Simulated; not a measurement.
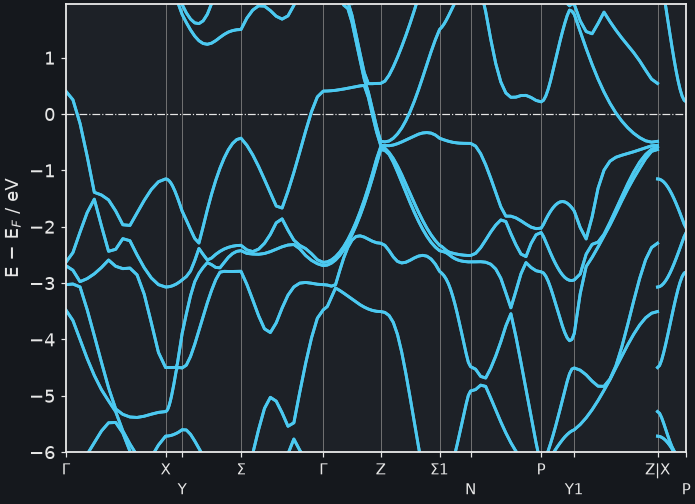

Band structure of MoSi$_{2}$, space group I4/mmm, 3 atoms in the primitive cell (a = 3.200 Å, c = 7.861 Å (tetragonal axes)). Method: PBE, built-in PAW, spin-orbit coupling, no magnetisation, 12×12×12 k mesh, 420 eV cutoff, Fermi-Dirac smearing of 0.05 eV. Energies are counted from the Fermi level.

A metal: 4 spinor bands cross the Fermi level along this path (the two partners of a degenerate pair count as two). The last band that the electron count would fill rises to 0.51 eV above the Fermi level between Γ and Z, leaving holes there, and the next band dips to 0.50 eV below it between Y1 and Z, holding electrons: an overlap of 1.01 eV. Bands cross the Fermi level on Γ–X, Σ–Γ, Γ–Z, Z–Σ1 and Y1–Z, and not on X–Y, Y–Σ, Σ1–N, N–P, P–Y1 and X–P. At Z the nearest levels lie 0.49 eV below and 0.54 eV above the Fermi level.

In reduced coordinates of the cell that was run, X is (0, 0, 0.5), Y is (−0.083, 0.083, 0.5), Σ is (−0.291, 0.291, 0.291), Z is (0.5, 0.5, −0.5), Σ1 is (0.291, 0.709, −0.291), N is (0, 0.5, 0), P is (0.25, 0.25, 0.25) and Y1 is (0.5, 0.5, −0.083).

Run time: the PBE band structure with spin-orbit coupling behind this (3 atoms in its input) needed 19 s of wall time on 2 threads of Intel Xeon 6975P-C (Granite Rapids), with a peak memory of 0.74 GiB. The host was shared with other jobs. The program was a development build.
